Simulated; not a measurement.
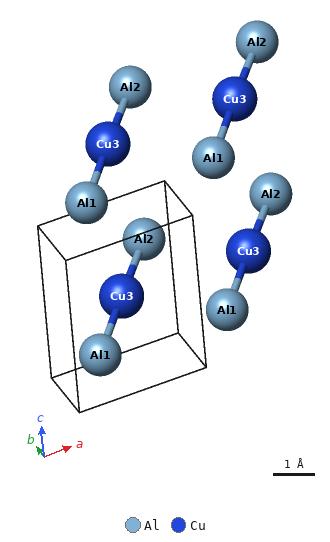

The input geometry (ball-and-stick view of the reduced cell, repeated 2 × 1 × 2, seen slightly off an axis; atoms are numbered from 1 in the order of the input).

**Geometry relaxation, with input and output: Al2Cu (part 1 of 2)**

Al2Cu (P1, 3 atoms in the cell), computed with DFT PBEsol, scalar-relativistic, plane waves, PAW.

The structure derives from a Materials Project entry. The run did not end well. It belongs to a series of runs on one base structure; here: cell sheared at random, sigma 0.1, atoms nudged by 0.01 A; relaxed back. Figures and captions count atoms from 1; the log counts them from 0 in places.

## Input file
```yaml
crystal:
  lattice:
    - [-2.4783949628, 2.4028881977, 2.9801949957]
    - [2.3675829228, -1.8923806759, 2.5408177043]
    - [2.0295245651, 1.4435102783, -2.6191804294]
  atoms:
    - { symbol: Al, position: [0.7458572712, 0.2482880136, 0.4982567794] }
    - { symbol: Al, position: [0.2510569183, 0.7465487748, 0.4957608099] }
    - { symbol: Cu, position: [0.5030858105, 0.5051632116, 0.0059824107] }
basis:
  ecutwfc: 420
kpoints:
  mp_grid: { grid: [12, 12, 12] }
hamiltonian:
  xc: pbesol
scf:
  occupations: { method: gaussian, width: 0.15 }
output:
  forces: true
  stress: true
  eigenvalues: true
  write_density: true
  write_potential: true
  elf: true
  volumetric_format: npy
relax:
  adjacent_minimum: "off"
  f_tol: 0.01
  max_steps: 80
  cell: { stress_tol: 0.1 }
```

Machine: 1 thread of Arm Neoverse N1, 24 GiB of memory available, shared host.

Run as:
```bash
dft run input.yaml --threads 1 --pin off --max-ram 2560MiB --backend cpu --events-out ev --progress --plain --runs-dir out
```

## What the program printed
```
Engine: dft, aarch64-unknown-linux-gnu
Pseudopotentials: kind: paw
Pseudopotential: Al, paw, valence charge 3, recommended cutoff 420 eV (normal), Al.paw
Pseudopotential: Cu, paw, valence charge 19, recommended cutoff 420 eV (normal), Cu.paw
Functional definition: PBEsol
  exchange = pbesol_x
  correlation = pbesol_c
Crystal: 3 atoms, lattice volume = 45.728 Å³
Basis set: ecut = 420 eV, 907 PW (Γ), exchange–correlation on 64×54×50 points (8 copies of the dense FFT grid, shifted against one another)
Bands: 17, of which v1, the nominal top of the filled ones, is band 13 counted from 1 (12 counted from 0)
Symmetry: 1 space group operations
Space group: P1 (ITA 1), of the structure as read, at distance tolerance 3.6e-5 Å
k-points: 868 of 1728 (time reversal used)
Non-local potential: Al, projectors of the file, l = 0: 2, l = 1: 2, l = 2: 1
Non-local potential: Cu, projectors of the file, l = 0: 3, l = 1: 2, l = 2: 3, l = 3: 1
PAW form: soft (Blöchl's): semilocal exchange-correlation on the pseudo side does not see the compensation charge
PAW frozen core: Al, regenerated for the run's functional, and the local potential with it (the file was generated under x = pbe(κ = 0.804, μ = 0.2195149727645171), c = pbe(β = 0.06672455060314922))
PAW frozen core: Cu, regenerated for the run's functional, and the local potential with it (the file was generated under x = pbe(κ = 0.804, μ = 0.2195149727645171), c = pbe(β = 0.06672455060314922))
PAW one-centre angular grid: Al, 110 points (default); XC on 64 Gauss nodes
PAW one-centre angular grid: Cu, 590 points (default); XC on 64 Gauss nodes
Initial density: superposition of atomic densities (neutral atoms: chi_scale 0, normalization atom), corrected by the library's trained network
Initial wavefunctions: pseudopotential atomic-orbital guess
Functional: x = pbesol(κ = 0.804, μ = 0.12345679012345678), c = pbesol(β = 0.046)
SCF iter   1: F=—  HF=-7637.266617 eV  |F-HF|=—  |Δ(HF+E_count)|=         —  Δρ=5.81e-3  dr2=7.40e-3  ethr=1.77e-3  ⟨swp⟩=5.1  Hψ=74610  notcnv=0
preconditioner: auto → Kerker (q_TF=auto, 2.467 Å⁻¹)  [metal: Δε(μ)=0.008 eV  Ē_g=8.418 eV  σ=0.150 eV  W_gap=0.03  n_scr=14 (ndim 8)  ℏωp=22.6 eV  f_vac=0.000  D(μ)=1.02/eV (n_scr^D=8)]
SCF iter   2: F=—  HF=-7637.264575 eV  |F-HF|=—  |Δ(HF+E_count)|=   2.04e-3  Δρ=1.37e-3  dr2=1.08e-3  ethr=2.96e-5  ⟨swp⟩=2.4  Hψ=31117  notcnv=0
SCF iter   3: F=—  HF=-7637.264383 eV  |F-HF|=—  |Δ(HF+E_count)|=   1.92e-4  Δρ=8.51e-4  dr2=3.67e-4  ethr=4.32e-6  ⟨swp⟩=2.1  Hψ=20287  notcnv=0
SCF iter   4: F=—  HF=-7637.264285 eV  |F-HF|=—  |Δ(HF+E_count)|=   9.77e-5  Δρ=1.61e-4  dr2=1.63e-5  ethr=1.47e-6  ⟨swp⟩=2.2  Hψ=20287  notcnv=0
SCF iter   5: F=—  HF=-7637.264285 eV  |F-HF|=—  |Δ(HF+E_count)|=   5.43e-7  Δρ=4.12e-5  dr2=1.05e-6  ethr=6.53e-8  ⟨swp⟩=2.3  Hψ=21828  notcnv=0
SCF iter   6: F=—  HF=-7637.264285 eV  |F-HF|=—  |Δ(HF+E_count)|=   9.84e-8  Δρ=1.80e-5  dr2=2.29e-7  ethr=4.21e-9  ⟨swp⟩=1.0  Hψ=14545  notcnv=0
SCF iter   7: F=-7637.264285 eV  HF=-7637.264285 eV  |F-HF|=4.69e-9  |Δ(HF+E_count)|=   3.92e-8  Δρ=3.58e-6  dr2=6.12e-9  ethr=4.00e-10  ⟨swp⟩=8.1  Hψ=82263  notcnv=0
SCF 1 converged in 7 iterations: F = -7637.264285 eV  dr2 = 6.12e-9
  greatest PAW one-centre occupation: 1.000 electrons in one spin orbital (limit 2), on the Cu atom at site 2 (counted from 0), in its partial waves of l = 0
relax step   1: F+E_penalty+E_count = -7637.26428476 eV  Δ(F+E_penalty+E_count) = +0.000e0 eV  max|allowed force component| = 1.785e0 eV/Å  Δτ_max = 0.0000 Å  P = +10.403 GPa  Ω = 45.728 Å³  (7 SCF iters, dr2 threshold 1.00e-7 eV, accepted)
Crystal: 3 atoms, lattice volume = 46.494 Å³
Initial density: handed on by an earlier stage of this run
Initial wavefunctions: those handed on with the density
iter 1 solved again at ethr=6.23e-5 eV; its pass at ethr=3.10e-3 eV (dr2=1.56e-2 eV) is discarded
SCF iter   1: F=—  HF=-7637.912609 eV  |F-HF|=—  |Δ(HF+E_count)|=         —  Δρ=5.72e-3  dr2=1.57e-2  ethr=6.23e-5  ⟨swp⟩=1.6  Hψ=103162  notcnv=0
preconditioner: auto → Kerker (q_TF=auto, 2.460 Å⁻¹)  [metal: Δε(μ)=0.008 eV  Ē_g=8.428 eV  σ=0.150 eV  W_gap=0.03  n_scr=14 (ndim 8)  ℏωp=22.5 eV  f_vac=0.000  D(μ)=1.02/eV (n_scr^D=6)]
SCF iter   2: F=—  HF=-7637.909318 eV  |F-HF|=—  |Δ(HF+E_count)|=   3.29e-3  Δρ=3.38e-3  dr2=6.42e-3  ethr=6.23e-5  ⟨swp⟩=1.0  Hψ=14756  notcnv=0
SCF iter   3: F=—  HF=-7637.907493 eV  |F-HF|=—  |Δ(HF+E_count)|=   1.82e-3  Δρ=1.52e-3  dr2=6.61e-4  ethr=2.57e-5  ⟨swp⟩=2.2  Hψ=21995  notcnv=0
SCF iter   4: F=—  HF=-7637.907332 eV  |F-HF|=—  |Δ(HF+E_count)|=   1.61e-4  Δρ=5.67e-4  dr2=1.12e-4  ethr=2.64e-6  ⟨swp⟩=2.6  Hψ=26998  notcnv=0
SCF iter   5: F=—  HF=-7637.907326 eV  |F-HF|=—  |Δ(HF+E_count)|=   6.68e-6  Δρ=2.09e-4  dr2=2.07e-5  ethr=4.47e-7  ⟨swp⟩=2.3  Hψ=19947  notcnv=0
SCF iter   6: F=—  HF=-7637.907323 eV  |F-HF|=—  |Δ(HF+E_count)|=   2.42e-6  Δρ=3.90e-5  dr2=1.15e-6  ethr=8.29e-8  ⟨swp⟩=1.8  Hψ=18819  notcnv=0
SCF iter   7: F=-7637.907323 eV  HF=-7637.907323 eV  |F-HF|=3.84e-8  |Δ(HF+E_count)|=   9.98e-9  Δρ=1.23e-5  dr2=1.31e-7  ethr=1.20e-9  ⟨swp⟩=10.8  Hψ=123875  notcnv=0
SCF 2 converged in 7 iterations: F = -7637.907323 eV  dr2 = 1.31e-7
  Residual-converged pass: ⟨swp⟩=1.0  Hψ=18232  notcnv=0  max |occ|·‖R‖ = 7.1e-9 eV (tolerance 1.0e-8 eV)  dr2=1.31e-7  dr2_onsite=5.15e-8  max |Δocc| = 7.8e-11
relax step   2: F+E_penalty+E_count = -7637.90732333 eV  Δ(F+E_penalty+E_count) = -6.430e-1 eV  max|allowed force component| = 9.860e-1 eV/Å  Δτ_max = 0.0385 Å  P = +3.994 GPa  Ω = 46.494 Å³  energy of the carried Pulay correction = -2.693e-4 eV  (7 SCF iters, dr2 threshold 3.00e-7 eV, accepted)
Crystal: 3 atoms, lattice volume = 45.876 Å³
Basis set: ecut = 420 eV, 891 PW (Γ), exchange–correlation on 64×54×50 points (8 copies of the dense FFT grid, shifted against one another)
iter 1 solved again at ethr=1.88e-4 eV; its pass at ethr=3.10e-3 eV (dr2=4.71e-2 eV) is discarded
SCF iter   1: F=—  HF=-7638.265219 eV  |F-HF|=—  |Δ(HF+E_count)|=         —  Δρ=1.06e-2  dr2=4.73e-2  ethr=1.88e-4  ⟨swp⟩=2.0  Hψ=105631  notcnv=0
preconditioner: auto → Kerker (q_TF=auto, 2.466 Å⁻¹)  [metal: Δε(μ)=0.004 eV  Ē_g=8.491 eV  σ=0.150 eV  W_gap=0.02  n_scr=14 (ndim 8)  ℏωp=22.6 eV  f_vac=0.000  D(μ)=0.84/eV (n_scr^D=0)]
SCF iter   2: F=—  HF=-7638.256758 eV  |F-HF|=—  |Δ(HF+E_count)|=   8.46e-3  Δρ=3.99e-3  dr2=1.07e-2  ethr=1.88e-4  ⟨swp⟩=2.4  Hψ=20079  notcnv=0
SCF iter   3: F=—  HF=-7638.253652 eV  |F-HF|=—  |Δ(HF+E_count)|=   3.11e-3  Δρ=2.91e-3  dr2=3.84e-3  ethr=4.29e-5  ⟨swp⟩=2.5  Hψ=23895  notcnv=0
SCF iter   4: F=—  HF=-7638.252649 eV  |F-HF|=—  |Δ(HF+E_count)|=   1.00e-3  Δρ=4.68e-4  dr2=8.94e-5  ethr=1.54e-5  ⟨swp⟩=2.5  Hψ=22465  notcnv=0
SCF iter   5: F=—  HF=-7638.252644 eV  |F-HF|=—  |Δ(HF+E_count)|=   5.51e-6  Δρ=1.46e-4  dr2=9.20e-6  ethr=3.58e-7  ⟨swp⟩=2.3  Hψ=24787  notcnv=0
SCF iter   6: F=—  HF=-7638.252643 eV  |F-HF|=—  |Δ(HF+E_count)|=   4.00e-7  Δρ=3.32e-5  dr2=6.58e-7  ethr=3.68e-8  ⟨swp⟩=2.3  Hψ=23792  notcnv=0
SCF iter   7: F=-7638.252643 eV  HF=-7638.252643 eV  |F-HF|=6.82e-9  |Δ(HF+E_count)|=   1.10e-7  Δρ=9.81e-6  dr2=5.81e-8  ethr=1.20e-9  ⟨swp⟩=11.5  Hψ=130666  notcnv=0
SCF 3 converged in 7 iterations: F = -7638.252643 eV  dr2 = 5.81e-8
relax step   3: F+E_penalty+E_count = -7638.25264348 eV  Δ(F+E_penalty+E_count) = -3.453e-1 eV  max|allowed force component| = 2.421e-1 eV/Å  Δτ_max = 0.0381 Å  P = +2.843 GPa  Ω = 45.876 Å³  energy of the carried Pulay correction = -5.242e-5 eV  (7 SCF iters, dr2 threshold 3.00e-7 eV, accepted)
Crystal: 3 atoms, lattice volume = 45.936 Å³
Basis set: ecut = 420 eV, 905 PW (Γ), exchange–correlation on 64×54×50 points (8 copies of the dense FFT grid, shifted against one another)
iter 1 solved again at ethr=3.62e-5 eV; its pass at ethr=3.10e-3 eV (dr2=9.04e-3 eV) is discarded
SCF iter   1: F=—  HF=-7638.370736 eV  |F-HF|=—  |Δ(HF+E_count)|=         —  Δρ=4.20e-3  dr2=9.08e-3  ethr=3.62e-5  ⟨swp⟩=2.9  Hψ=115561  notcnv=0
preconditioner: auto → Kerker (q_TF=auto, 2.465 Å⁻¹)  [metal: Δε(μ)=0.001 eV  Ē_g=8.596 eV  σ=0.150 eV  W_gap=0.00  n_scr=14 (ndim 8)  ℏωp=22.6 eV  f_vac=0.000  D(μ)=0.85/eV (n_scr^D=0)]
SCF iter   2: F=—  HF=-7638.368912 eV  |F-HF|=—  |Δ(HF+E_count)|=   1.82e-3  Δρ=2.58e-3  dr2=4.03e-3  ethr=3.62e-5  ⟨swp⟩=1.0  Hψ=15004  notcnv=0
SCF iter   3: F=—  HF=-7638.367764 eV  |F-HF|=—  |Δ(HF+E_count)|=   1.15e-3  Δρ=7.55e-4  dr2=1.46e-4  ethr=1.61e-5  ⟨swp⟩=2.0  Hψ=22075  notcnv=0
SCF iter   4: F=—  HF=-7638.367715 eV  |F-HF|=—  |Δ(HF+E_count)|=   4.92e-5  Δρ=3.01e-4  dr2=2.40e-5  ethr=5.86e-7  ⟨swp⟩=2.0  Hψ=25244  notcnv=0
SCF iter   5: F=—  HF=-7638.367711 eV  |F-HF|=—  |Δ(HF+E_count)|=   4.19e-6  Δρ=7.95e-5  dr2=2.60e-6  ethr=9.59e-8  ⟨swp⟩=2.5  Hψ=22737  notcnv=0
SCF iter   6: F=-7638.367711 eV  HF=-7638.367711 eV  |F-HF|=3.81e-8  |Δ(HF+E_count)|=   3.14e-7  Δρ=1.44e-5  dr2=1.08e-7  ethr=1.20e-9  ⟨swp⟩=10.1  Hψ=138272  notcnv=0
SCF 4 converged in 6 iterations: F = -7638.367711 eV  dr2 = 1.08e-7
relax step   4: F+E_penalty+E_count = -7638.36771056 eV  Δ(F+E_penalty+E_count) = -1.151e-1 eV  max|allowed force component| = 7.815e-2 eV/Å  Δτ_max = 0.0107 Å  P = +2.066 GPa  Ω = 45.936 Å³  energy of the carried Pulay correction = -7.328e-5 eV  (6 SCF iters, dr2 threshold 3.00e-7 eV, accepted)
Crystal: 3 atoms, lattice volume = 46.679 Å³
Basis set: ecut = 420 eV, 925 PW (Γ), exchange–correlation on 64×54×50 points (8 copies of the dense FFT grid, shifted against one another)
iter 1 solved again at ethr=5.59e-5 eV; its pass at ethr=3.10e-3 eV (dr2=1.40e-2 eV) is discarded
```

Time and hardware: the PBEsol cell relaxation behind this (3 atoms in its input) was stopped at its time limit after 17 min of wall time on one thread of Arm Neoverse N1. The machine was shared with other jobs. The program was a development build.
